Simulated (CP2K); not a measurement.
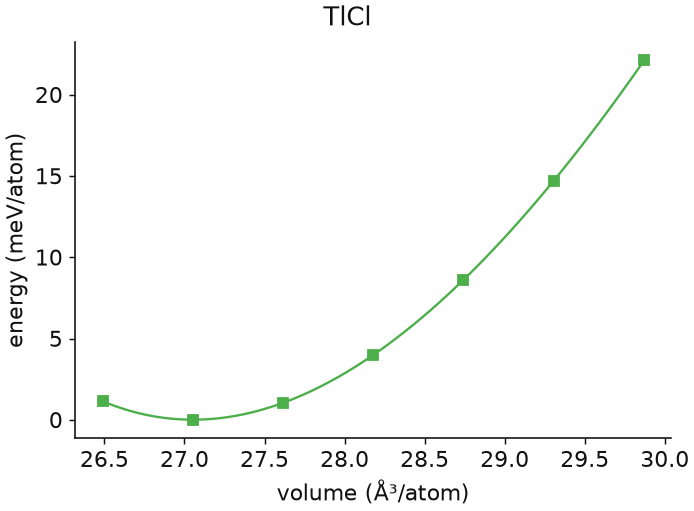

The picture above shows the energy against volume for TlCl, space group Pm-3m (No. 221).

Structure:
```
CELL_PARAMETERS angstrom
3.83400 0.00000 0.00000
0.00000 3.83400 0.00000
0.00000 0.00000 3.83400
ATOMIC_POSITIONS crystal
Tl 0.00000 0.00000 0.00000
Cl 0.50000 0.50000 0.50000
```

Computed with CP2K 2026.2: DFT in Gaussian orbitals with a plane-wave density, no spin polarisation; energies at scaled volumes of the given cell, shape and fractions fixed, counted from the fit's minimum, third-order Birch-Murnaghan fit. Level: PBEsol.

k mesh 7×7×7; occupations Fermi–Dirac; smearing width 0.0259 eV; potentials GTH PBE with UZH TZVP basis; density cutoff 6123 eV; program settings ngrids 5, basis sets Tl TZVP-MOLOPT-PBE-GTH-q13, basis sets Cl TZVP-MOLOPT-PBE-GTH-q7, cutoff ry 450 Ry, rel cutoff ry 60 Ry.

Give the fitted equation-of-state parameters.

A third-order Birch–Murnaghan fit gives V0 = 27.05 Å³/atom, B0 = 29.6 GPa and B′ = 5.2.

Limits of the calculation: spin-orbit coupling left out, heavy elements.

The PBEsol equation of state behind this (2 atoms in its input) took 2 min on 2 threads of Arm Neoverse V1. The host was shared, so the time is rough.
